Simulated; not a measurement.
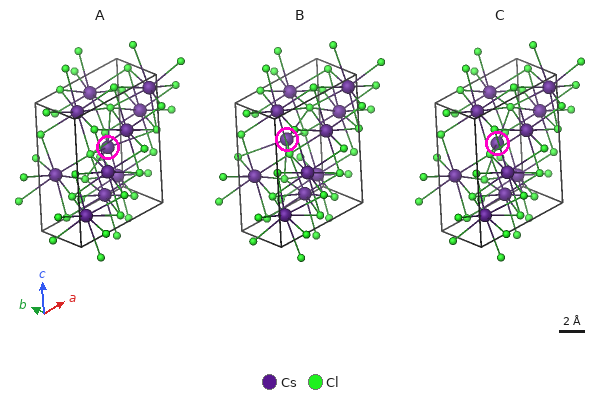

3 geometries from a converged minimum-energy path of a defect cell of composition Cs11Cl12 with a Cs vacancy (23 atoms in the cell), shuffled. A ball-and-stick model of the reduced simulation cell (origin moved), seen slightly off an axis. The moving atom is ringed, with any periodic copies. Lengths and directions refer to the drawn axes. Bonds to atoms that aren't drawn are left out.

These are results of DFT PBE, scalar-relativistic, plane waves, PAW, not measurements. Settings: plane-wave cutoff 420 eV; k-point mesh 2 × 2 × 2; Gaussian smearing 0.05 eV; 3 movable images; climbing image from the first iteration; force threshold 0.05 eV/Å; iteration limit 60.

Which of them lies highest in energy?

C. In order along the path, whose images run from 0 to 4: B (image 1, +0.132 eV), C (image 2, +0.259 eV), A (image 3, +0.132 eV). It is a vacancy jump: a nearby atom moves into the empty site and leaves its own site empty. A Cs atom travels furthest, 3.52 Å from end to end, roughly along [3 −2 −2], on a straight line. At the highest image its nearest neighbour (Cl) is 3.27 Å away, against 3.52 Å at the start, and the surrounding atoms stand up to 0.16 Å off the mean of their end positions.

Limits of the set-up: the cell has an odd number of electrons but was run without spin polarisation.

The run took 89 s on 4 threads of AMD EPYC 9R45 96-Core Processor (Zen 5), on a shared host, peak memory 4.4 GiB.
